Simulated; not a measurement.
**Mending a single-point calculation on Si**

System: Si (8 atoms in the cell).
Method of run A: DFT, PBEsol, plane waves, PAW, PAW set soft_1.

The structure derives from a Materials Project entry. Text and figures count atoms from 1; the logs count them from 0 in places.

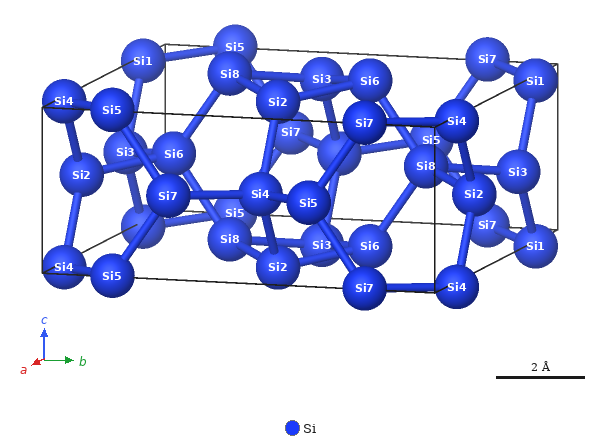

**Figure 1.** The structure as given in the input (ball-and-stick view of the cell 2 times as large as that of the calculation, set on its symmetry axes, seen slightly off an axis; atoms are numbered from 1 in the order of the input). An atom can appear more than once, as a periodic image.

**The input, run A**
```yaml
crystal:
  lattice:
    - [0.0, 0.0, 3.8373624245]
    - [3.3221878745, -3.3221878745, -1.9186812122]
    - [6.644375749, 6.644375749, 0.0]
  atoms:
    - { symbol: Si, position: [-0.0313416112, 0.0, 0.1787304307] }
    - { symbol: Si, position: [0.4723427534, 0.0, 0.6787304307] }
    - { symbol: Si, position: [0.4723427534, 0.0, 0.3212695693] }
    - { symbol: Si, position: [-0.0313416112, 0.0, 0.8212695693] }
    - { symbol: Si, position: [0.8277323417, 0.6425391386, 0.0] }
    - { symbol: Si, position: [0.3738056547, 0.6425391386, 0.5] }
    - { symbol: Si, position: [0.1851932031, 0.3574608614, 0.0] }
    - { symbol: Si, position: [0.7312665161, 0.3574608614, 0.5] }
basis:
  ecutwfc: 420
kpoints:
  mp_grid: { grid: [10, 10, 4] }
hamiltonian:
  xc: pbesol
  pseudopotentials: { kind: paw, paw: { folder: soft_1 } }
scf:
  occupations: { method: gaussian, width: 0.03 }
  max_iter: 80
output:
  forces: true
  eigenvalues: true
  stress: true
magnetization:
  spin_polarized: 2.5
```

Launched with:
```bash
dft run input.yaml --threads 2 --pin off --max-ram 4096MiB --backend cpu --events-out ev --progress --plain --runs-dir out
```

Hardware: 2 threads of Arm Neoverse N1, 98 GiB of memory available, shared host.

**Output (run A)**
```
Error: YAML parse error: error: line 30 column 19: invalid boolean (strict mode expects true/false)
  --> <input>:30:19
   |
28 |   stress: true
29 | magnetization:
30 |   spin_polarized: 2.5
   |                   ^ invalid boolean (strict mode expects true/false)
```

Question: What should be changed in this input?

Answer: This input holds a deliberate fault: a value of the wrong type (`magnetization.spin_polarized`). The program refused the input: “YAML parse error: error: line 30 column 19: invalid boolean (strict mode expects true/false) --> <input>:30:19 | 28 | stress: true 29 | magnetization: 30 | spin_polarized: 2.5 | ^ invalid boolean (strict mode expects true/false)”

A run of the same system that converges differs from this input as follows (lines with − go, lines with + come):
```diff
-  max_iter: 80
-magnetization:
-  spin_polarized: 2.5
```

**Output, shortened to warnings, some set-up lines, iterations and results (run B)**
```
Warning: [file] the record states the generating functional pbe (its physics header spells it `PBE`), which answers neither for hamiltonian.xc's functional nor for the pbesol family's — results may be inconsistent (PPs are generated against a specific XC)
Basis set: ecut = 420 eV, 3315 PW (Γ), exchange–correlation on 54×72×128 points (8 copies of the dense FFT grid, shifted against one another)
Symmetry: 4 space group operations
k-points: 93 of 400 (time reversal used)
Initial density: superposition of atomic densities (chi_scale 0.1, normalization cell)
[...]
SCF iter   1: F=—  HF=-4971.934981 eV  |F-HF|=—  |Δ(HF+E_count)|=         —  Δρ=4.43e-2  dr2=3.29e0  ethr=3.10e-3  ⟨swp⟩=8.6  Hψ=14773  notcnv=0  defer=1
SCF iter   2: F=—  HF=-4971.255656 eV  |F-HF|=—  |Δ(HF+E_count)|=   6.79e-1  Δρ=2.49e-2  dr2=1.09e0  ethr=3.10e-3  ⟨swp⟩=1.9  Hψ=3221  notcnv=0  defer=101
SCF iter   3: F=—  HF=-4970.938203 eV  |F-HF|=—  |Δ(HF+E_count)|=   3.17e-1  Δρ=2.41e-3  dr2=1.15e-2  ethr=3.10e-3  ⟨swp⟩=2.8  Hψ=3848  notcnv=0  defer=101
SCF iter   4: F=—  HF=-4970.945067 eV  |F-HF|=—  |Δ(HF+E_count)|=   6.86e-3  Δρ=4.84e-4  dr2=1.09e-3  ethr=3.59e-5  ⟨swp⟩=2.1  Hψ=3718  notcnv=0  defer=163
SCF iter   5: F=—  HF=-4970.945327 eV  |F-HF|=—  |Δ(HF+E_count)|=   2.60e-4  Δρ=1.29e-4  dr2=8.06e-5  ethr=3.41e-6  ⟨swp⟩=2.5  Hψ=3252  notcnv=0  defer=163
SCF iter   6: F=—  HF=-4970.945379 eV  |F-HF|=—  |Δ(HF+E_count)|=   5.21e-5  Δρ=4.90e-5  dr2=1.48e-5  ethr=2.52e-7  ⟨swp⟩=2.2  Hψ=3144  notcnv=0  defer=163
SCF iter   7: F=—  HF=-4970.945381 eV  |F-HF|=—  |Δ(HF+E_count)|=   1.99e-6  Δρ=1.23e-5  dr2=4.45e-7  ethr=4.63e-8  ⟨swp⟩=2.1  Hψ=2704  notcnv=0  defer=163
SCF iter   8: F=-4970.945381 eV  HF=-4970.945381 eV  |F-HF|=7.31e-9  |Δ(HF+E_count)|=   5.63e-7  Δρ=2.52e-6  dr2=2.40e-8  ethr=3.13e-10  ⟨swp⟩=12.4  Hψ=12177  notcnv=0
SCF 1 converged in 8 iterations: F = -4970.945381 eV  dr2 = 2.40e-8
SCF converged after 8 iterations
Free energy (F): -4970.945381 eV
Harris-Foulkes:  -4970.945381 eV  (|F-HF|=7.31e-9)
Internal energy: -4970.945341 eV  (E = F + TS)
E sigma→0 (E₀):  -4970.945361 eV
Entropy (-TS):   -0.000040 eV (-0.005 meV/atom)
Fermi energy:    5.901643 eV
--- Per-component energies (eV) ---
  E_band       = 18.568933
  E_kinetic    = 322.369771
  E_local      = -248.962862  (includes V_loc(G=0)·N_el)
  E_nonlocal   = 183.011987
  E_hartree    = 77.560273
  E_xc         = -445.934099
  E_vxc        = -380.548822  (∫ρ·V_xc dr)
  E_paw        = -3981.633653  (= ΣΔE_a)
  E_vpaw       = -12.421742  (= ΣTr[D̂ρ^β])
  E_aug_tail   = 0.000302  (compensation charges beyond the density's cutoff)
  E_ewald      = -877.609545
  E_core_change = 0.252486  (= ΣΔE_core)
  E_smearing   = -0.000040  (= −TS)
  E_closure    = -0.000000  (closes the sum)
  Σ components = -4970.945381   (vs F -4970.945381, Δ=0.00e0)
--- Forces (eV/Å), atoms counted from 1 ---
  atom   1  Si    -0.04522420    -0.04522420     0.24197554
  atom   2  Si    -0.13109136    -0.13109136     0.24054848
  atom   3  Si     0.13109136     0.13109136     0.24054848
  atom   4  Si     0.04522420     0.04522420     0.24197554
  atom   5  Si     0.03314349    -0.03314349    -0.09192109
  atom   6  Si     0.13766825    -0.13766825    -0.39060269
  atom   7  Si    -0.03314349     0.03314349    -0.09192109
  atom   8  Si    -0.13766825     0.13766825    -0.39060269
  max |Σ_I F_I| component: 4.80e-7 eV/Å
--- Stress (GPa, compression-positive) ---
       -0.639783       0.017508      -0.000000
        0.017508      -0.639783       0.000000
       -0.000000       0.000000      -0.248886
  P = ⅓ Tr σ = -0.5095 GPa (-5.095 kbar)
```

**The two runs side by side**

| quantity | run A | run B |
| --- | --- | --- |
| outcome | refused | converged |
| free energy per atom (eV) | – | −621.3682 |
| gap on the mesh (eV) | – | 0.08 |
| pressure (GPa) | – | −0.51 |
| volume per atom (Å³) | – | 21.18 |
| largest force (eV/Å) | – | 0.436 |
| SCF iterations | – | 8 |
| irreducible k-points | – | 93 |
| plane waves at Γ | – | 3315 |

Notes on run B: Warnings of the run: the PAW datasets were made with another functional.
